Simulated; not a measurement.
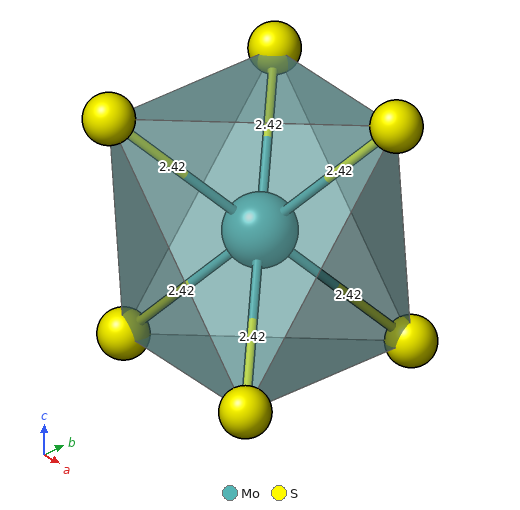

The MoS6 unit about Mo in MoS2. Origin: the geometry relaxed at fixed volume with DFT r2SCAN, scalar-relativistic, plane waves, PAW.

MoS2, space group P-3m1 (No. 164), a = 3.221 Å, b = 3.221 Å, c = 6.104 Å, α = 90.00°, β = 90.00°, γ = 120.00°

| site | Wyckoff | x | y | z |
| --- | --- | --- | --- | --- |
| Mo | 1b | 0.0000 | 0.0000 | 0.5000 |
| S | 2d | 0.3333 | 0.6667 | 0.2466 |

Compute the usual distortion measures of this polyhedron.

Answer. It is closest to the octahedron.

```tsv
measure	value
mean bond length	2.419 Å
bond-length distortion index (Baur)	0.000
effective coordination number (Hoppe)	6.00
shape measure against the octahedron	0.61
shape measure against the trigonal prism	15.00
centre off the ligands' centroid by	0.00 Å
polyhedral volume	18.53 Å³
quadratic elongation	1.012
bond-angle variance	46.2 deg²
```

Run time: the r2SCAN fixed-volume relaxation behind this (3 atoms in its input) took 2.1 min of wall time on one thread of Arm Neoverse V1, with a peak memory of 0.67 GiB. The host was shared with other jobs. The program was a development build.
